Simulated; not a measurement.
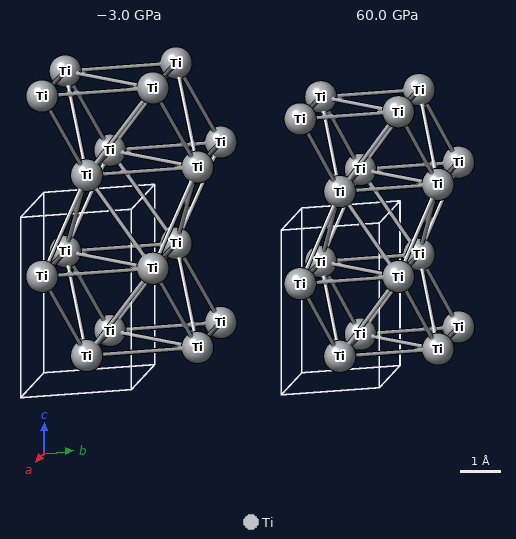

A crystal of Ti (set up in P6_3/mmc), relaxed (cell and atoms) at several target pressures. The picture shows the first and the last member. The picture is a ball-and-stick view of the cell of the calculation, repeated 2 × 2 × 2 with one cell outlined, seen slightly off an axis.

Computed with an electronic-structure code: DFT PBEsol, scalar-relativistic, plane waves, PAW. Settings: plane-wave cutoff 420 eV; k-point mesh 18 × 18 × 10; occupations gaussian; smearing width 0.1 eV; no spin polarisation; cell and atoms relaxed; force threshold 0.008 eV/Å.

| pressure (GPa) | volume (Å³/atom) | a (Å) | c (Å) |
| --- | --- | --- | --- |
| −3.0 | 17.170 | 2.927 | 4.629 |
| 0.0 | 16.724 | 2.900 | 4.591 |
| 3.0 | 16.328 | 2.877 | 4.556 |
| 8.0 | ? | ? | ? |
| 15.0 | 15.065 | 2.799 | 4.442 |
| 30.0 | 13.916 | 2.721 | 4.339 |
| 60.0 | 12.306 | 2.593 | 4.228 |

> Estimate the missing row from the others, and compare with the calculation.

Murnaghan's form V = V₀(1 + B′P/B₀)^(−1/B′), with V₀ = 16.724 Å³ from the row at zero pressure, fits the other rows with B₀ = 124 GPa and B′ = 2.81 (largest miss 0.022 Å³). At 8.0 GPa it gives 16.724 × (1 + 2.81 × 8.0/124)^(−1/2.81) = 15.761 Å³ per atom. The calculation gives 15.749 Å³/atom (a = 2.841 Å, c = 4.505 Å). The estimate is 0.012 Å³/atom too high. From the first member to the last: Ti–Ti 2.927 → 2.593 Å, Ti–Ti 2.866 → 2.590 Å.

The whole series:

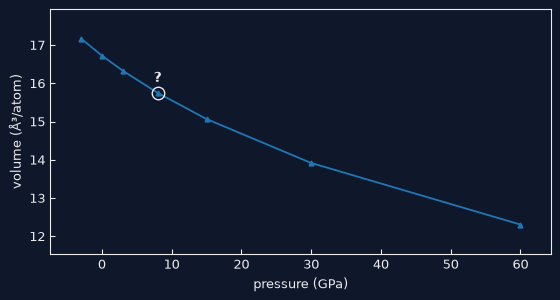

Whether another phase lies lower wasn't checked.

Cost: 7 of the runs behind this (inputs of 2 atoms) took 12 to 20 s of wall time each (median 13 s), on one thread of Intel Xeon 6975P-C (Granite Rapids). Among them: PBEsol cell relaxation, 20 s. Launch command: `dft run input.yaml --threads 1 --pin off --max-ram 2560MiB --backend cpu --events-out ev --progress --plain --runs-dir out`. The hosts were shared, and the program was a development build.
